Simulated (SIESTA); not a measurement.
## Energy of Sb along an even scaling of the cell

System: Sb (R-3m, 2 atoms in the cell).
Method: Kohn-Sham DFT of a periodic cell, LDA, PseudoDojo 0.4 standard, converted to PSML, no spin polarisation (SIESTA 5.4.2).

The 7 runs differ only in the geometry, by an even scaling of the cell at fixed fractional positions. The structure derives from an entry of the Crystallography Open Database.

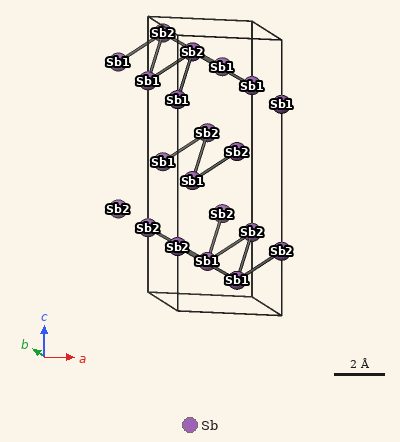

Figure 1. The structure of run 4 (ball-and-stick view of the cell 3 times as large as that of the calculation, set on its symmetry axes, repeated 1 × 2 × 1, seen slightly off an axis; atoms are numbered from 1 in the order of the input). An atom can appear more than once, as a periodic image.

**Input of run 4**
```
SystemName                      Antimony
SystemLabel                     Sb
NumberOfSpecies                 1
NumberOfAtoms                   2
%block ChemicalSpeciesLabel
  1  51 Sb
%endblock ChemicalSpeciesLabel

LatticeConstant                 1.0 Ang
%block LatticeVectors
     2.1542000000     1.2437279499     3.7580000000
    -2.1542000000     1.2437279499     3.7580000000
     0.0000000000    -2.4874558998     3.7580000000
%endblock LatticeVectors
AtomicCoordinatesFormat         Fractional
%block AtomicCoordinatesAndAtomicSpecies
     0.7665100000     0.7665100000     0.7665100000  1  Sb
     0.2334900000     0.2334900000     0.2334900000  1  Sb
%endblock AtomicCoordinatesAndAtomicSpecies

%block kgrid.MonkhorstPack
    8   0   0  0.0
    0   8   0  0.0
    0   0   8  0.0
%endblock kgrid.MonkhorstPack
XC.Functional                   LDA
XC.Authors                      PW92
PAO.BasisSize                   DZP
PAO.EnergyShift                 0.003 Ry
Mesh.Cutoff                     500 Ry
OccupationFunction              FD
ElectronicTemperature           0.05 eV
MaxSCFIterations                120
SCF.MustConverge                false
SCF.Mixer.Method                Pulay
SCF.Mixer.Weight                0.25
SCF.Mixer.History               8
SCF.DM.Tolerance                5.0e-05
SCF.H.Tolerance                 1.0e-03 eV
WriteForces                     true
Charge.Mulliken                 end
BandLinesScale                  ReciprocalLatticeVectors
%block BandLines
    1    0.000000   0.000000   0.000000  \Gamma
   11    0.500000   0.000000   0.000000  L
    9    0.500000   0.239687  -0.239687  B1
    1    0.760313   0.500000   0.239687  B
   10    0.500000   0.500000   0.500000  Z
   11    0.000000   0.000000   0.000000  \Gamma
   14    0.369844   0.000000  -0.369844  X
    1    0.630156   0.369844   0.000000  Q
    5    0.500000   0.500000   0.000000  F
    4    0.630156   0.630156   0.239687  P1
    8    0.500000   0.500000   0.500000  Z
    1    0.500000   0.000000   0.000000  L
    8    0.760313   0.369844   0.369844  P
%endblock BandLines
%block PAO.Basis
  Sb 4
  n=5 0 2
    5.972 0.000
  n=5 1 2
    7.827 0.000
  n=4 2 2
    3.490 0.000
  n=5 2 1
    7.827
%endblock PAO.Basis
```

Command:
```bash
siesta < Sb.fdf > Sb.out 2>&1
```

Run 5 has the same physical settings and fractional positions; its lattice vectors (Å) are:
```
   2.168467    1.251965    3.782888
  -2.168467    1.251965    3.782888
   0.000000   -2.503930    3.782888
```

**Results, with one run withheld**

| run | volume per atom (Å³) | free energy per atom, from the lowest run given (meV) | pressure (GPa) |
| --- | --- | --- | --- |
| 1 | 28.393 | 18.58 | 3.83 |
| 2 | 28.998 | 7.14 | 2.28 |
| 3 | 29.602 | 1.16 | 0.93 |
| 4 | 30.206 | 0.00 | −0.30 |
| 5 | 30.810 | ? | ? |
| 6 | 31.414 | 10.33 | −2.36 |
| 7 | 32.018 | 20.98 | −3.27 |

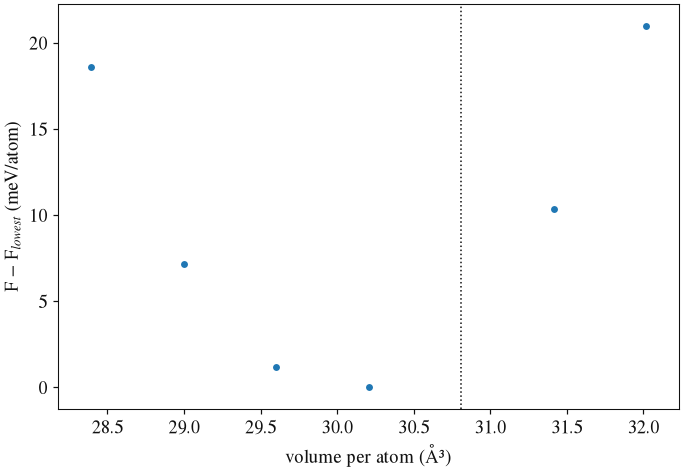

Figure 2. Free energy per atom of the runs given; the dotted line marks run 5.

Fit the runs given and predict run 5.

A cubic polynomial in V^(−2/3) (the Birch–Murnaghan form), fitted to the 6 runs given, misses them by at most 0.01 meV per atom. With x = V^(−2/3) − 0.10344 Å⁻², it reads F = −0.13852 − 21.67 x + 1.1639e+06 x² + 1.8492e+06 x³ (meV per atom). At run 5 it gives 3.21 meV per atom, and the run itself gives 3.18. The slope of the fit gives a pressure −dF/dV of −1.39 GPa there, and the run prints −1.37 GPa. The fit has its minimum at 30.054 Å³ per atom, where V d²F/dV² gives 59 GPa. Cell shape and fractional positions are held, so this is the stiffness under even scaling; the relaxed bulk modulus wasn't computed.

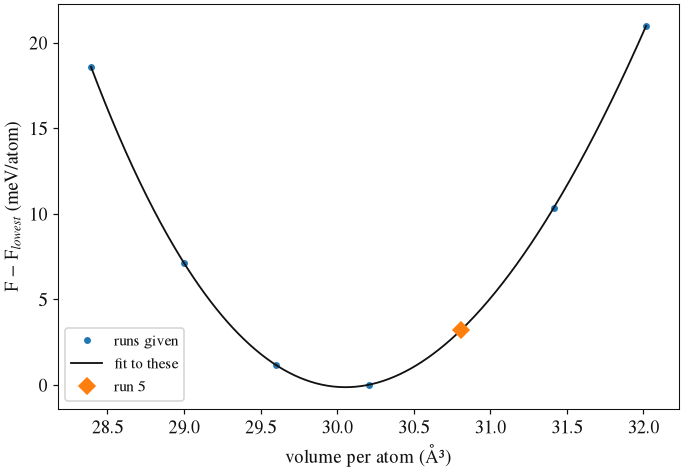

Figure 3. The fit and the withheld run.

**Some lines of the output (run 5)**
```
[...]
outcell: Cell volume (Ang**3)        :     61.6197
stepf: Fermi-Dirac step function
siesta: Etot    =     -4937.455390
siesta: FreeEng =     -4937.458560
        iscf     Eharris(eV)        E_KS(eV)     FreeEng(eV)     dDmax    Ef(eV) dHmax(eV)
siesta: E_KS(eV) =            -4937.5054
siesta: E_KS - E_eggbox =     -4937.5054
siesta: Etot    =     -4937.505359
siesta: FreeEng =     -4937.507741
siesta:         Fermi =      -4.077405
siesta: Cell volume =         61.619705 Ang**3
    Orbital volume contribution        =           2.231283 eV
```

Notes: Points of doubt noted for this run: mulliken charges mean little with such far-reaching orbitals. With a small basis of atomic orbitals these values can differ much from converged plane-wave results.

Wall-clock times with 2 atoms in the input: LDA single point (6 runs), 16 to 19 s each on one thread of Intel Xeon 6975P-C (Granite Rapids); LDA band structure, 27 s on one thread of Arm Neoverse V1. The times give a sense of scale, and aren't a controlled comparison. The hosts were shared with other jobs.
